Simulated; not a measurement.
Ta3N

```cif
data_structure
_symmetry_space_group_name_H-M 'P 1'
_symmetry_Int_Tables_number 1
_cell_length_a 3.0005
_cell_length_b 5.1970
_cell_length_c 8.0315
_cell_angle_alpha 108.877
_cell_angle_beta 100.766
_cell_angle_gamma 90.000
_cell_volume 116.17
loop_
_atom_site_label
_atom_site_type_symbol
_atom_site_fract_x
_atom_site_fract_y
_atom_site_fract_z
_atom_site_occupancy
Ta1 Ta 0.25000 0.25000 0.50000 1
Ta2 Ta 0.75000 0.75000 0.50000 1
Ta3 Ta 0.91371 0.24704 0.82741 1
Ta4 Ta 0.41371 0.74704 0.82741 1
Ta5 Ta 0.08629 0.75296 0.17259 1
Ta6 Ta 0.58629 0.25296 0.17259 1
N1 N 0.50000 0.50000 0.00000 1
N2 N 0.00000 0.00000 0.00000 1
```

Space group P-3m1; a cell that goes back to a database of computed crystals (as listed there, or changed since), not necessarily the ambient phase.

Computed with DFT PBEsol, scalar-relativistic, plane waves, PAW.

Core electrons are frozen (PAW), and the valence fields are smoothed inside the atomic spheres.

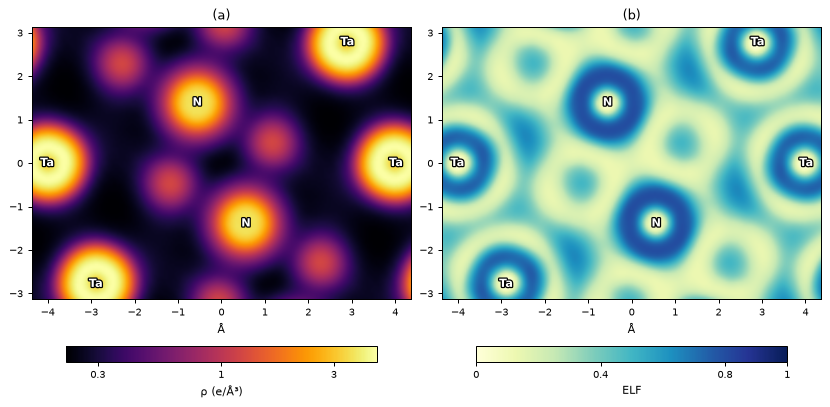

Figure 1. (a) valence electron density; (b) ELF on the (11̄0) plane of the calculation cell.

> What does the map show?

- The plane passes through Ta and N nuclei.
- Atoms just off the plane (Ta, 0.9 Å away) can leave unmarked features too.
- Ta–Ta (3.00 Å): the density is about 0.26 e/Å³ at the midpoint; the ELF is about 0.35 at the midpoint.
- Between the atoms the lowest density in this plane is 0.22 e/Å³.
- The features right at Ta lie inside the PAW spheres, where the map follows smoothed inner orbitals and isn't to be read closely.

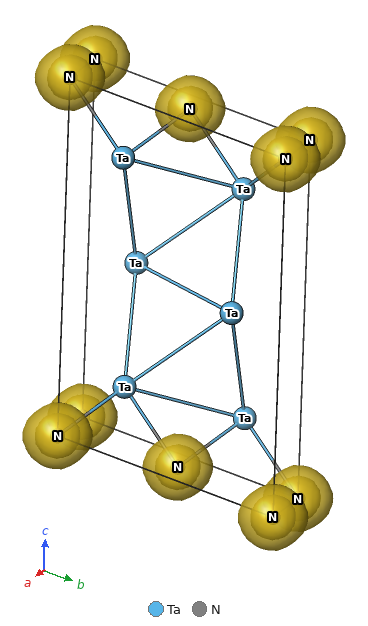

Figure 2. Isosurface of the ELF at 0.75 (yellow), seen slightly off an axis. Core shells and regions of very low density are left out. Sticks mark near contacts.

> Describe the localisation domains.

At this value the surface marks out two regions wrapped around N (the valence shell of each), counted in one cell of 8 atoms. Any copies at cell faces, edges or corners count once. Along the contacts the grid gives the following. Ta–N (2.16 Å): the ELF peaks at about 0.80 in the valence shell of N, 0.6 Å from its nucleus, and drops to about 0.20 between the two atoms: no shared electron pair shows on this line. Ta–Ta (2.99 Å): the ELF is about 0.35 at the midpoint.

> Does the calculation give a band gap?

It has no gap at the Fermi level in this calculation; for some compounds with open d or f shells that is a failure of the functional, or of the magnetic order tried, and not a property.

Run time: the PBEsol single point behind this (8 atoms in its input) took 67 s (wall time) on 2 threads of Intel Xeon 6975P-C (Granite Rapids), with a peak memory of 1.9 GiB. Launch command: `dft run input.yaml --threads 2 --pin off --max-ram 5120MiB --backend cpu --events-out ev --progress --plain --runs-dir out`. The host was shared, and the program was a development build.
